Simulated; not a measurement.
# Si$_{2}$Ag$_{6}$O$_{7}$: what the fields show

Input

```
crystal:
  lattice:
    - [6.50574, -4.962341, 0.0]
    - [6.50574, 4.962341, 0.0]
    - [-3.086696, 0.0, 10.408419]
  atoms:
    - { symbol: Si, position: [0.894833, 0.894833, 0.873299] }
    - { symbol: Si, position: [0.105167, 0.105167, 0.126701] }
    - { symbol: Si, position: [0.802788, 0.802788, 0.382628] }
    - { symbol: Si, position: [0.343921, 0.343921, 0.127548] }
    - { symbol: Si, position: [0.197212, 0.197212, 0.617372] }
    - { symbol: Si, position: [0.656079, 0.656079, 0.872452] }
    - { symbol: Ag, position: [0.44002, 0.725005, 0.138605] }
    - { symbol: Ag, position: [0.55998, 0.274995, 0.861395] }
    - { symbol: Ag, position: [0.104013, 0.449171, 0.379402] }
    - { symbol: Ag, position: [0.541149, 0.541149, 0.364346] }
    - { symbol: Ag, position: [0.637448, 0.996407, 0.134733] }
    - { symbol: Ag, position: [0.550829, 0.895987, 0.620598] }
    - { symbol: Ag, position: [0.161824, 0.859885, 0.343002] }
    - { symbol: Ag, position: [0.362552, 0.003593, 0.865267] }
    - { symbol: Ag, position: [0.859885, 0.161824, 0.343002] }
    - { symbol: Ag, position: [0.895987, 0.550829, 0.620598] }
    - { symbol: Ag, position: [0.725005, 0.44002, 0.138605] }
    - { symbol: Ag, position: [0.003593, 0.362552, 0.865267] }
    - { symbol: Ag, position: [0.458851, 0.458851, 0.635654] }
    - { symbol: Ag, position: [0.274995, 0.55998, 0.861395] }
    - { symbol: Ag, position: [0.449171, 0.104013, 0.379402] }
    - { symbol: Ag, position: [0.140115, 0.838176, 0.656998] }
    - { symbol: Ag, position: [0.838176, 0.140115, 0.656998] }
    - { symbol: Ag, position: [0.996407, 0.637448, 0.134733] }
    - { symbol: O, position: [0.246362, 0.246362, 0.778231] }
    - { symbol: O, position: [0.525092, 0.249205, 0.073295] }
    - { symbol: O, position: [0.625978, 0.625978, 0.714108] }
    - { symbol: O, position: [0.750795, 0.474908, 0.926705] }
    - { symbol: O, position: [0.01359, 0.739863, 0.429376] }
    - { symbol: O, position: [0.752836, 0.025482, 0.786638] }
    - { symbol: O, position: [0.474908, 0.750795, 0.926705] }
    - { symbol: O, position: [0.974518, 0.247164, 0.213362] }
    - { symbol: O, position: [0.294428, 0.294428, 0.546445] }
    - { symbol: O, position: [0.247164, 0.974518, 0.213362] }
    - { symbol: O, position: [0.260137, 0.98641, 0.570624] }
    - { symbol: O, position: [0.249205, 0.525092, 0.073295] }
    - { symbol: O, position: [0.790258, 0.790258, 0.932428] }
    - { symbol: O, position: [0.705572, 0.705572, 0.453555] }
    - { symbol: O, position: [0.753638, 0.753638, 0.221769] }
    - { symbol: O, position: [0.209742, 0.209742, 0.067572] }
    - { symbol: O, position: [0.374022, 0.374022, 0.285892] }
    - { symbol: O, position: [0.025482, 0.752836, 0.786638] }
    - { symbol: O, position: [0.0, 0.0, 0.0] }
    - { symbol: O, position: [0.739863, 0.01359, 0.429376] }
    - { symbol: O, position: [0.98641, 0.260137, 0.570624] }
kpoints:
  mp_grid: { grid: [3, 3, 2] }
scf:
  occupations: { method: fermi_dirac, width: 0.02 }
hamiltonian:
  xc: r2scan
  pseudopotentials: { kind: paw }
output:
  forces: true
  stress: true
  populations: true
  efg: { quadrupole_moments_barn: { O: -0.02558 }, contact_densities: true }
  write_density: true
  write_potential: true
  elf: true
  volumetric_format: npy
```

Run with:

```sh
dft run input.yaml --threads 1 --pin off --max-ram 3072MiB --backend cpu --events-out ev --progress --plain --runs-dir out
```

Space group C2/m; a structure from a database of computed crystals, not necessarily the ambient phase; not relaxed (largest force 0.5 eV/Å); computed pressure about −5 GPa in this cell.

Computed with DFT, r2SCAN, plane-wave PAW, default files, scalar-relativistic.

In a PAW calculation such maps are meaningful between the atoms, not at the nuclei.

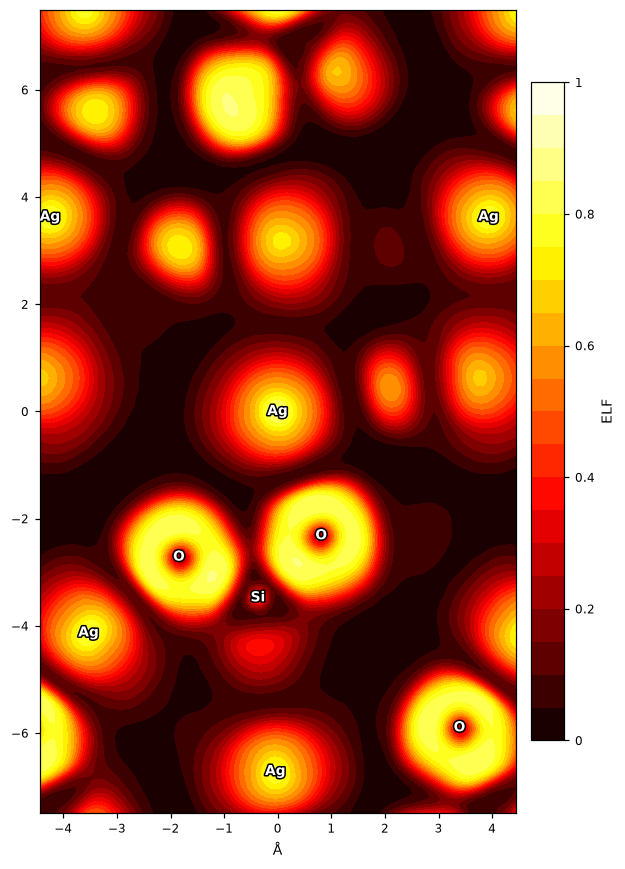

Figure 1. ELF on the (101) plane of the calculation cell.

### Describe what can be read from this map.

The plane passes through Si, Ag and O nuclei. Atoms just off the plane (Si, 0.3 Å away, Ag, 0.3 Å away and O, 0.6 Å away) can leave unmarked features too. Si–O (1.66 Å): the ELF peaks at about 0.85 between the atoms; a shared but strongly polarised pair. The features right at Ag lie inside the PAW spheres, where the map follows smoothed inner orbitals and isn't to be read closely.

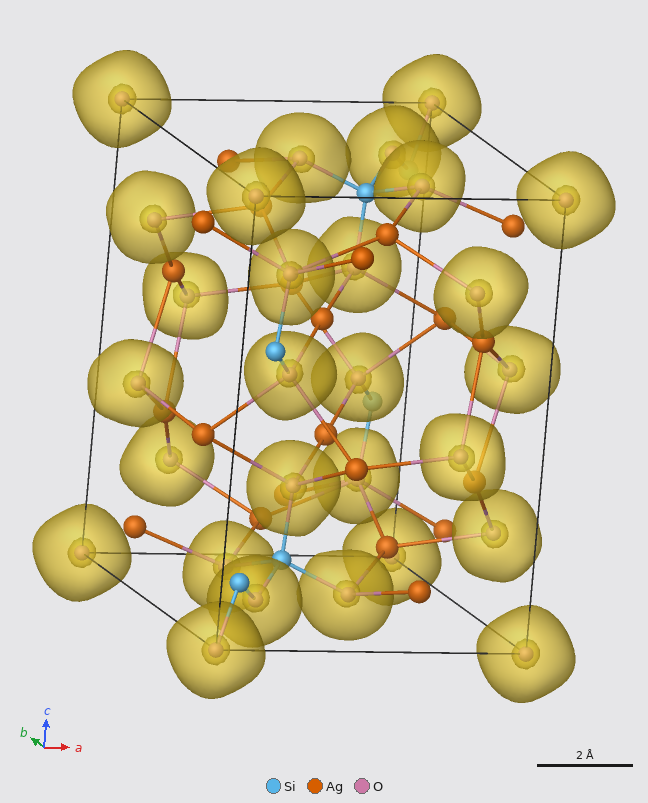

Figure 2. Isosurface of the ELF at 0.6 (yellow), seen at an oblique angle. Core shells and regions of very low density are left out. Sticks mark near contacts.

### Where are the electrons localised?

The ELF exceeds this value in 21 regions on O in which the atom's valence shell and bonds are merged, counted in one cell of 45 atoms. Any copies at cell faces, edges or corners count once. Profiles from the grid: Si–O (1.64 Å): the ELF peaks at about 0.85 between the atoms; a polar covalent bond. Ag–O (2.08 Å): the ELF peaks at about 0.80 in the valence shell of O, 0.6 Å from its nucleus, and drops to about 0.10 between the two atoms (no localised pair shows between them).

Time and hardware: the run behind this (45 atoms in its input) took 9.9 min of wall time on one thread (processor not recorded). The program was a development build.
